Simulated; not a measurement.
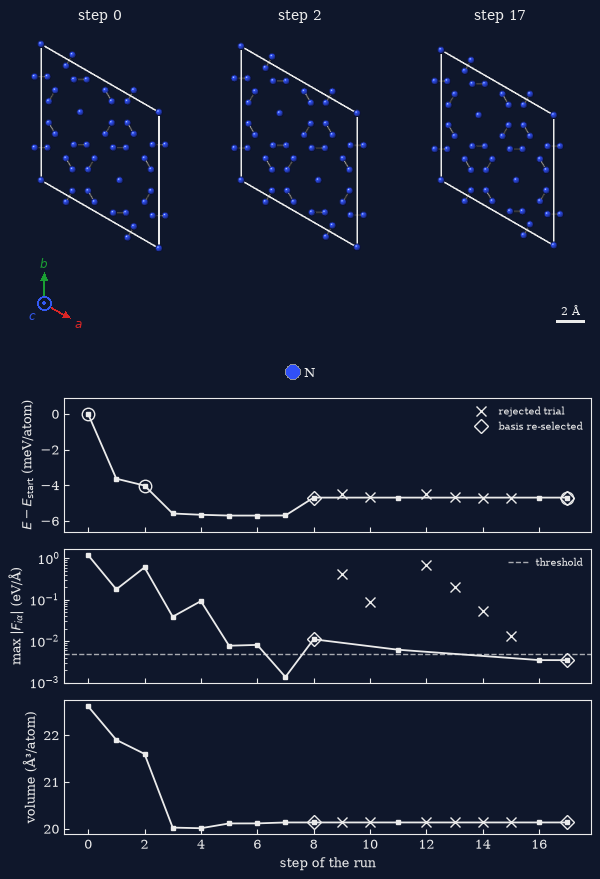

Frames of a relaxation of a crystal of N (built on the database structure type), marked on the history of the run. The picture is a ball-and-stick view of the conventional cell (3 times the calculation's cell), seen along the c axis. Lengths and directions refer to the drawn axes.

All numbers below come from DFT, r2SCAN+rVV10, plane waves, PAW. Settings: plane-wave cutoff 500 eV; k-point mesh 4 × 4 × 4; occupations fermi dirac; smearing width 0.02 eV; no spin polarisation; cell and atoms relaxed; force threshold 0.005 eV/Å.

### What happens along the run?

The largest moves relative to the cell, 0.018 Å, are those of N atoms. The drawn cell changes as follows: a = b 9.743 → 9.322 Å (−4.3 %), c 13.206 → 12.845 Å (−2.7 %); the volume changes by −11.0 %. Some distances before and after: N–N 1.102 → 1.094 Å. The space group stays R-3c (No. 167). Over 9 accepted moves (17 points after the start) the energy falls by 4.7 meV per atom. Largest force component: 1.2 eV/Å at the start, 0.0035 eV/Å at the end. The pressure goes from −1.79 to 0.01 GPa. The line search rejected the trial steps at points 9, 10, 12, 13, 14, 15 of the run, counted from 0. At 2 points the geometry stayed and the basis and grid were re-selected for the new cell (energy shift of 1.0 meV per atom at most each time). The run took 2.1 min on 1 × NVIDIA H100 80GB HBM3 with 2 threads of AMD EPYC 7R13 Processor (Zen 3) (shared host), peak memory 1.3 GiB. Energy changes below include the shifts from bases selected anew. From step 0 to 2: N atoms move most (0.03 Å), volume −4.5 %, energy −4.0 meV per atom. From step 2 to 17: N atoms move most (0.04 Å), volume −6.8 %, energy −0.7 meV per atom.

| step | E − E(0), meV/atom | largest force component, eV/Å | pressure, GPa | volume, Å³/atom | note |
| --- | --- | --- | --- | --- | --- |
| 0 | 0.00 | 1.1971 | -1.79 | 22.618 |  |
| 1 | -3.63 | 0.1782 | -0.34 | 21.901 |  |
| 2 | -4.01 | 0.6036 | 0.08 | 21.603 |  |
| 3 | -5.58 | 0.0389 | 0.03 | 20.028 |  |
| 4 | -5.65 | 0.0926 | 0.15 | 20.014 |  |
| 5 | -5.69 | 0.0077 | 0.01 | 20.116 |  |
| 6 | -5.69 | 0.0081 | 0.01 | 20.117 |  |
| 7 | -5.69 | 0.0014 | 0.00 | 20.137 |  |
| 8 | -4.69 | 0.0111 | 0.02 | 20.137 | same geometry, new basis |
| 9 | -4.48 | 0.4198 | -0.50 | 20.137 | rejected |
| 10 | -4.68 | 0.0896 | -0.09 | 20.137 | rejected |
| 11 | -4.69 | 0.0062 | 0.00 | 20.137 |  |
| 12 | -4.48 | 0.6941 | 0.22 | 20.137 | rejected |
| 13 | -4.67 | 0.2053 | 0.09 | 20.137 | rejected |
| 14 | -4.69 | 0.0527 | 0.06 | 20.137 | rejected |
| 15 | -4.69 | 0.0132 | 0.02 | 20.137 | rejected |
| 16 | -4.69 | 0.0035 | 0.01 | 20.137 |  |
| 17 | -4.69 | 0.0035 | 0.01 | 20.137 | same geometry, new basis |
